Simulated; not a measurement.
The calculation's input:

```
crystal:
  lattice:
    - [3.3465310252, 0.0, 0.0]
    - [-1.6732655126, 2.8981808824, 0.0]
    - [0.0, 0.0, 11.6642358425]
  atoms:
    - { symbol: Hf, position: [0.6500023199, 0.3211341848, 0.8986176343] }
    - { symbol: Hf, position: [0.3499976801, 0.6788658152, 0.3986176343] }
    - { symbol: Hf, position: [0.6500023199, 0.3211341848, 0.6013823657] }
    - { symbol: Hf, position: [0.3499976801, 0.6788658152, 0.1013823657] }
    - { symbol: S, position: [-0.0160595354, -0.0117563958, 0.75] }
    - { symbol: S, position: [0.0160595354, 0.0117563958, 0.25] }
basis:
  ecutwfc: 420
kpoints:
  mp_grid: { grid: [18, 18, 4] }
hamiltonian:
  xc: pbesol
scf:
  occupations: { method: gaussian, width: 0.15 }
output:
  forces: true
  stress: true
  eigenvalues: true
  write_density: true
  write_potential: true
  elf: true
  volumetric_format: npy
```

Command:

```sh
dft run input.yaml --threads 2 --pin off --max-ram 5120MiB --backend cpu --events-out ev --progress --plain --runs-dir out
```

Below, planes, directions and counts refer to the conventional cell (a = 3.35 Å, b = 11.66 Å, c = 3.35 Å, α = 90.00°, β = 120.00°, γ = 90.00°).

Space group P2₁/m; a cell that goes back to a database of computed crystals (as listed there, or changed since), not necessarily the ambient phase.

Level of theory: DFT PBEsol, scalar-relativistic, plane waves, PAW.

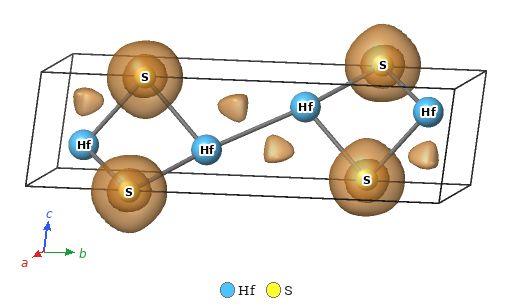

Hf$_{2}$S. Isosurface of the ELF at 0.75 (orange), seen slightly off an axis. Only the valence region is drawn (cores and ρ < 0.01 e/Å³ removed). Sticks mark near contacts.

In a PAW calculation such maps are meaningful between the atoms, not at the nuclei.

**Where are the electrons localised?**

The ELF exceeds this value in two regions wrapped around S (the valence shell of each) and four pockets between the atoms, centred on no nucleus (multi-centre or interstitial), counted in one cell of 6 atoms. Any copies at cell faces, edges or corners count once. Profiles from the grid: Hf–S (2.59 Å): the ELF peaks at about 0.85 in the valence shell of S, 0.8 Å from its nucleus, and is about 0.30 at the midpoint; no shared electron pair shows on this line. Hf–Hf (3.01 Å): the ELF is about 0.20 at the midpoint: no shared electron pair shows on this line.

Cost: the PBEsol single point behind this (6 atoms in its input) took 56 s of wall time on 2 threads of Intel Xeon 6975P-C (Granite Rapids), with a peak memory of 2.3 GiB. The host was shared, so the time is rough. The program was a development build.
